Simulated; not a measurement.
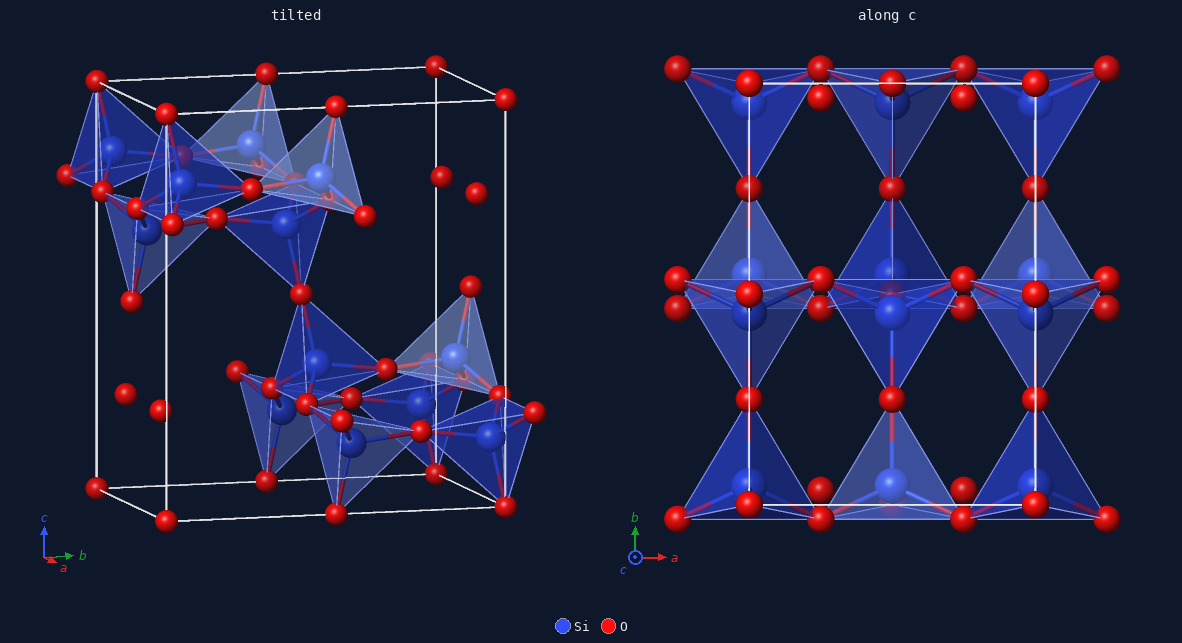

This polyhedral model is shown slightly off an axis and along the c axis. The edges of the conventional unit cell are marked. Some atoms of the next cells are drawn as well.

The stoichiometry is SiO2. It is body-centred orthorhombic, space group Imma (No. 74). The cell has 24 atoms, namely 8 Si, 16 O. The polyhedra are SiO4 tetrahedra; they share corners. Si is coordinated by four O in a tetrahedral arrangement. O bonds to two Si. The bonds build a three-dimensional framework.

Its origin is a structure listed in the Materials Project. It was relaxed with the program, DFT LDA, scalar-relativistic, plane waves, PAW under a constraint or pressure on the cell, so some stress remains.

Cost: the run behind this (12 atoms in its input) took 3.4 min on 2 threads of Intel Xeon Platinum 8559C (Emerald Rapids), with a peak memory of 0.72 GiB. The host was shared, and the program was a development build.
